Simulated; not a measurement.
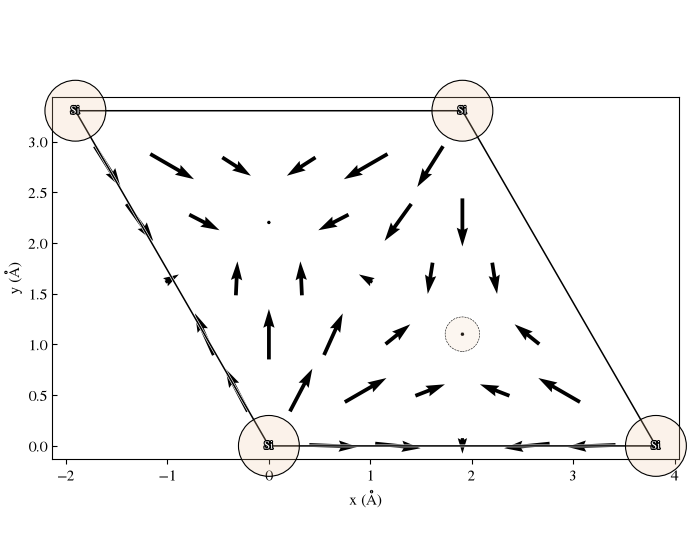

CO on a Si(001) slab cut from the P6_3/mmc phase, its upper half relaxed before the scan (32 atoms of substrate and one adsorbate in a 2 × 2 cell). 
- CO (O end down) is moved over the surface cell at a fixed height above a rigid substrate; the origin of the map has the adsorbate above Si29; the height is held at 3.10 Å.
- Places are given modulo a cell vector. The map is drawn in real space over the plane of the surface.
- Grid: 6 × 6 points; 10 points were computed and 26 follow by symmetry.
- Places are given in fractions of the 1 × 1 surface cell.
- At a fixed height the lowest place need not be the adsorption site.
- Theory: DFT PBE+D3(BJ), scalar-relativistic, plane waves, PAW. Settings: cutoff 420 eV, k-mesh 6×6×1, gaussian smearing 0.05 eV, no spin polarisation.

In the figure: arrows along the force (downhill), their lengths compressed, labelled circles for the atoms of the top layer and small ones for the second layer, the outline of one cell of the plane.

> The arrows alone are given. Where are the wells?

The arrows converge at a threefold hollow, (2/6, 4/6) of the cell vectors; a threefold hollow over a second-layer Si atom, (4/6, 2/6) of the cell vectors (5.6 meV up) (read from the interpolated surface).

The energy map of the same scan:

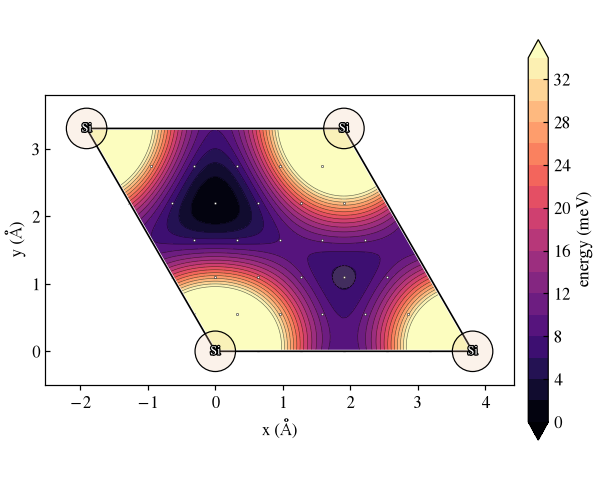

Energies are in meV, from the lowest grid point; between grid points the surface is interpolated.

PAW datasets: the set soft_1.

Cost: the run behind this (34 atoms in its input) took 30 min (wall time) on 2 threads of Arm Neoverse V2. Launch command: `dft run input.yaml --threads 2 --pin off --max-ram 6144MiB --backend cpu --events-out ev --progress --plain --runs-dir out`. The host was shared, and the program was a development build.
